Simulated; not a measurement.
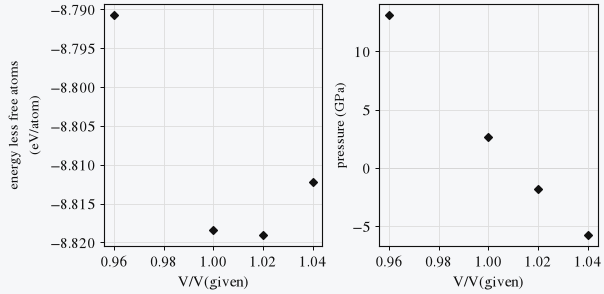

The plot gives the computed energy less free atoms and pressure against V/V(given) for MoP, space group P-6m2 (No. 187).

The given structure:
```yaml
crystal:
  lattice:
    - [3.22300, 0.00000, 0.00000]
    - [-1.61150, 2.79120, 0.00000]
    - [0.00000, 0.00000, 3.19100]
  atoms:
    - { symbol: Mo, position: [0.00000, 0.00000, 0.00000] }
    - { symbol: P, position: [0.33333, 0.66667, 0.50000] }
```

Method: periodic Kohn-Sham DFT of a crystal at fixed atoms, scaled to the stated factor times the given cell; pressure positive in compression, energy less spherical unpolarised free atoms. Level: PBE.

- method: all-electron LAPW
- relativity: scalar
- k mesh: 12×12×10
- occupations: Fermi–Dirac
- smearing width: 0.03 eV
- basis error target: 0.25 (meV/atom)
- nucleus: Gaussian

V(given) is 14.35 Å³/atom.

The point at V/V(given) 0.98 is left out of the plot. What does the calculation give there?

```tsv
V/V(given)	energy less free atoms (eV/atom)	pressure (GPa)
0.98	-8.8092	7.6
```

Limits of the calculation: the atomic fractions, and in a volume scan the shape, are frozen while scaling, which makes layered, chain and framework solids too stiff.

Cost: 5 timed runs behind this (inputs of 2 atoms) took 20 to 27 s of wall time each (median 21 s), on one thread (processor not recorded). The program was a development build.
